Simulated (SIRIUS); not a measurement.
# BAs: 7 runs along one coordinate

System: BAs (F-43m, 2 atoms in the cell).
Method: Kohn-Sham DFT of a periodic cell, PBEsol, dojo-sr-pbesol-0.4.1-standard, no spin polarisation (SIRIUS 7.10.0).

The 7 runs differ only in the geometry, by an even scaling of the cell at fixed fractional positions. The structure derives from an entry of the Crystallography Open Database.

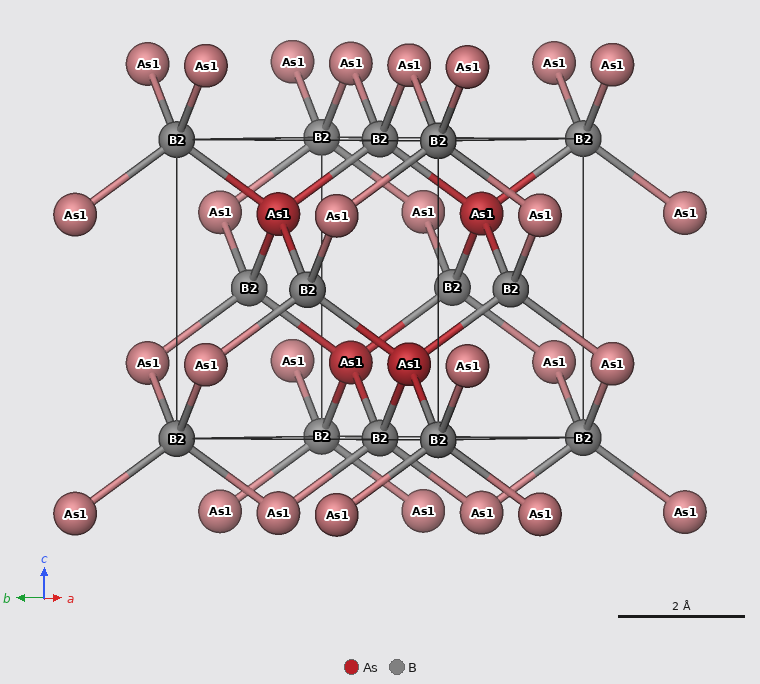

Figure 1. The structure of run 4 (ball-and-stick view of the cell 4 times as large as that of the calculation, set on its symmetry axes, seen at an oblique angle; neighbours outside the cell are drawn fainter; atoms are numbered from 1 in the order of the input).

**Input of run 4**
```
{
  "control": {
    "processing_unit": "cpu",
    "verbosity": 2,
    "num_bands_to_print": 16,
    "print_forces": true,
    "print_stress": true
  },
  "parameters": {
    "electronic_structure_method": "pseudopotential",
    "xc_functionals": ["XC_GGA_X_PBE_SOL", "XC_GGA_C_PBE_SOL"],
    "gk_cutoff": 9.2,
    "pw_cutoff": 18.4,
    "ngridk": [10, 10, 10],
    "shiftk": [0, 0, 0],
    "smearing": "fermi_dirac",
    "smearing_width": 0.0018374661,
    "num_bands": 16,
    "num_mag_dims": 0,
    "num_dft_iter": 100,
    "energy_tol": 1e-08,
    "density_tol": 1e-06
  },
  "iterative_solver": {
    "type": "davidson",
    "min_tolerance": 1e-09,
    "tolerance_scale": [0.1, 0.25]
  },
  "mixer": {
    "type": "anderson",
    "beta": 0.7,
    "max_history": 8
  },
  "settings": {
    "tol_ne": 1e-10,
    "pseudo_grid_cutoff": 6.5
  },
  "unit_cell": {
    "lattice_vectors": [
      [0.0, 4.513610848669, 4.513610848669],
      [4.513610848669, 0.0, 4.513610848669],
      [4.513610848669, 4.513610848669, 0.0]
    ],
    "atom_coordinate_units": "lattice",
    "atom_types": ["As", "B"],
    "atom_files": {
      "As": "As.json",
      "B": "B.json"
    },
    "atoms": {
      "As": [
        [0.75, 0.75, 0.75]
      ],
      "B": [
        [0.0, 0.0, 0.0]
      ]
    }
  }
}
```

Command:
```bash
upf_to_json As.upf
upf_to_json B.upf
OMP_NUM_THREADS=1 sirius.scf --input=sirius.json --output=out.json --task=0
```

Lattice vectors (Å) and fractional positions of run 4:
```
   0.000000    2.388500    2.388500
   2.388500    0.000000    2.388500
   2.388500    2.388500    0.000000
As  0.750000  0.750000  0.750000
B   0.000000  0.000000  0.000000
```

Run 6 differs from it as follows:
```diff
-      [0.0, 4.513610848669, 4.513610848669],
-      [4.513610848669, 0.0, 4.513610848669],
-      [4.513610848669, 4.513610848669, 0.0]
+      [0.0, 4.573007276467, 4.573007276467],
+      [4.573007276467, 0.0, 4.573007276467],
+      [4.573007276467, 4.573007276467, 0.0]
```

**Results, with one run withheld**

| run | volume per atom (Å³) | free energy per atom, from the lowest run given (meV) | pressure (GPa) | gap on the mesh (eV) |
| --- | --- | --- | --- | --- |
| 1 | 12.809 | 19.75 | 8.93 | 1.03 |
| 2 | 13.081 | 7.62 | 5.38 | 1.05 |
| 3 | 13.354 | 1.22 | 2.18 | 1.08 |
| 4 | 13.626 | 0.00 | −0.71 | 1.10 |
| 5 | 13.899 | 3.46 | −3.32 | 1.11 |
| 6 | 14.171 | ? | ? | ? |
| 7 | 14.444 | 22.63 | −7.81 | 1.15 |

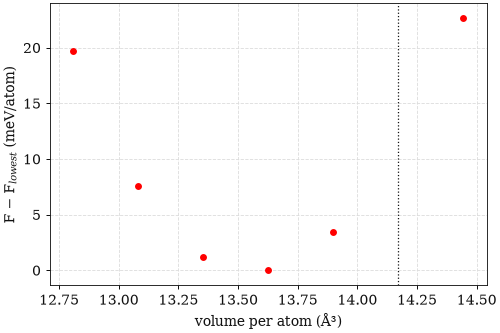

Figure 2. Free energy per atom of the runs given; the dotted line marks run 6.

Fit the runs given and predict run 6.

A cubic polynomial in V^(−2/3) (the Birch–Murnaghan form), fitted to the 6 runs given, misses them by at most 0.01 meV per atom. With x = V^(−2/3) − 0.17622 Å⁻², it reads F = −0.10281 + 291.98 x + 4.3162e+05 x² + 1.4078e+05 x³ (meV per atom). At run 6 it gives 11.12 meV per atom, and the run itself gives 11.14. The slope of the fit gives a pressure −dF/dV of −5.67 GPa there, and the run prints −5.68 GPa. The fit has its minimum at 13.557 Å³ per atom, where V d²F/dV² gives 140 GPa: the bulk modulus at this level, since symmetry fixes the shape and the positions. The gap on the mesh goes, without turning, from 1.03 eV in run 1 to 1.15 eV in run 7; run 6 has 1.13 eV. These are gaps of this functional on this mesh, which can miss the band edges; they aren't the measured gap.

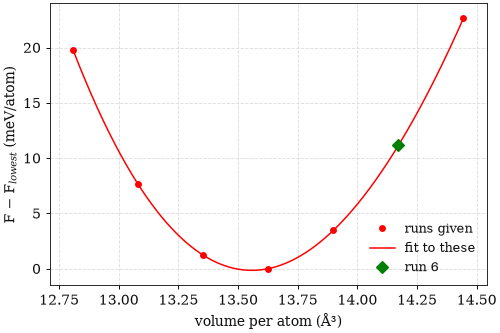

Figure 3. The fit and the withheld run.

**Some lines of the output (run 6)**
```
[...]
[find] band gap (eV)                  :       1.13254397
[find] Efermi                         :       0.41094900
[find] Total energy                   :    -108.87173659 (Ha),    -217.74347318 (Ry)
[find] Free energy (E-TS)             :    -108.87173659 (Ha),    -217.74347319 (Ry)
[find] band gap (eV)                  :       1.13251900
[find] Efermi                         :       0.41095021
[find] Total energy                   :    -108.87173660 (Ha),    -217.74347320 (Ry)
[find] Free energy (E-TS)             :    -108.87173660 (Ha),    -217.74347321 (Ry)
[find] band gap (eV)                  :       1.13251411
[find] Efermi                         :       0.41094994
[find] Free energy (E-TS)             :    -108.87173661 (Ha),    -217.74347321 (Ry)
[find] band gap (eV)                  :       1.13251199
[find] band gap (eV)                  :       1.13251113
[find] Efermi                         :       0.41094989
```

Run times: 7 timed runs behind this (PBEsol single point; inputs of 2 atoms) took 37 to 51 s of wall time each (median 37 s), on one thread of Arm Neoverse V1. The hosts were shared with other jobs.
